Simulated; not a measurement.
Input file:

```
crystal:
  lattice:
    - [4.3797259441, 4.3797259441, 4.3797259441]
    - [-4.3797259441, 4.3797259441, -4.3797259441]
    - [-4.3797259441, -4.3797259441, 4.3797259441]
  atoms:
    - { symbol: Si, position: [0.25, 0.0, 0.0] }
    - { symbol: Si, position: [0.25, 0.75, 0.25] }
    - { symbol: Si, position: [0.5, 0.75, 0.0] }
    - { symbol: Si, position: [0.25, 0.5, 0.5] }
    - { symbol: Si, position: [0.5, 0.5, 0.25] }
    - { symbol: Si, position: [0.75, 0.5, 0.0] }
    - { symbol: Si, position: [0.25, 0.25, 0.75] }
    - { symbol: Si, position: [0.5, 0.25, 0.5] }
    - { symbol: Si, position: [0.75, 0.25, 0.25] }
    - { symbol: Si, position: [0.0, 0.25, 0.0] }
    - { symbol: Si, position: [0.5, 0.0, 0.75] }
    - { symbol: Si, position: [0.75, 0.0, 0.5] }
    - { symbol: Si, position: [0.0, 0.0, 0.25] }
    - { symbol: Si, position: [0.75, 0.75, 0.75] }
    - { symbol: Si, position: [0.0, 0.75, 0.5] }
    - { symbol: Si, position: [0.0, 0.5, 0.75] }
    - { symbol: C, position: [0.5, 0.25, 0.25] }
    - { symbol: C, position: [0.5, 0.0, 0.5] }
    - { symbol: C, position: [0.75, 0.0, 0.25] }
    - { symbol: C, position: [0.5, 0.75, 0.75] }
    - { symbol: C, position: [0.75, 0.75, 0.5] }
    - { symbol: C, position: [0.0, 0.75, 0.25] }
    - { symbol: C, position: [0.5, 0.5, 0.0] }
    - { symbol: C, position: [0.75, 0.5, 0.75] }
    - { symbol: C, position: [0.0, 0.5, 0.5] }
    - { symbol: C, position: [0.25, 0.5, 0.25] }
    - { symbol: C, position: [0.75, 0.25, 0.0] }
    - { symbol: C, position: [0.0, 0.25, 0.75] }
    - { symbol: C, position: [0.25, 0.25, 0.5] }
    - { symbol: C, position: [0.0, 0.0, 0.0] }
    - { symbol: C, position: [0.25, 0.0, 0.75] }
    - { symbol: C, position: [0.25, 0.75, 0.0] }
    - { symbol: Li, position: [0.7635631079, -0.0030409742, 0.0196617067], spin: 1.0 }
basis:
  ecutwfc: 420
  xc_grid: 2
kpoints:
  mp_grid: { grid: [2, 2, 2], shift: [0.5, 0.5, 0.5] }
hamiltonian:
  xc: pbe
scf:
  occupations: { method: gaussian, width: 0.02 }
output:
  forces: true
  stress: false
  eigenvalues: true
  populations: true
  write_density: true
  write_potential: true
  elf: true
  volumetric_format: npy
magnetization:
  spin_polarized: true
relax:
  adjacent_minimum: "off"
  f_tol: 0.02
  max_steps: 60
```

Launched as:

```sh
dft run input.yaml --threads 4 --pin off --max-ram 10240MiB --backend cpu --events-out ev --progress --plain --runs-dir out
```

The fields are those of the relaxed geometry.

Spin-polarised.

These are results of DFT PBE, scalar-relativistic, plane waves, PAW, not measurements.

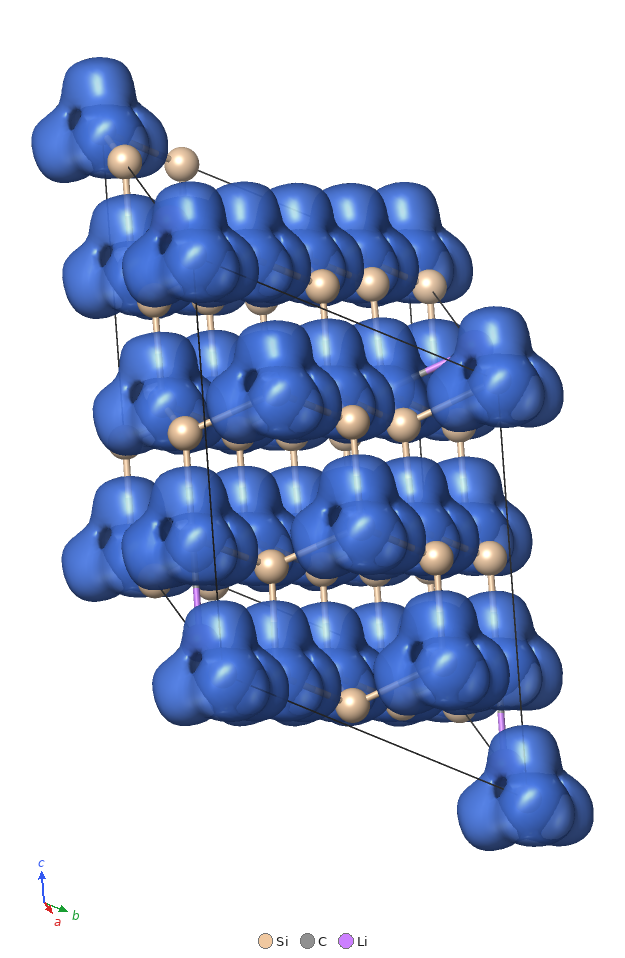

LiSi16C16 (cell with a defect). Isosurface of the electron localisation function at 0.7 (blue), seen at an oblique angle. Only the valence region is drawn (cores and ρ < 0.01 e/Å³ removed). Sticks mark near contacts.

Where are the electrons localised?

The ELF exceeds this value in 16 regions on C in which the atom's valence shell and bonds are merged, counted in one cell of 33 atoms. Any copies at cell faces, edges or corners count once.

Values along the shortest contacts:
Si–C (1.87 Å): the ELF peaks at about 0.95 between the atoms. Li–C (1.90 Å): the ELF peaks at about 0.70 in the valence shell of C, 0.7 Å from its nucleus, and is about 0.55 at the midpoint.

Time and hardware: a run of the PBE relaxation behind this (33 atoms in its input) took 32 s of wall time on 4 threads of Intel Xeon 6975P-C (Granite Rapids), with a peak memory of 1.1 GiB. The host was shared with other jobs. The program was a development build.
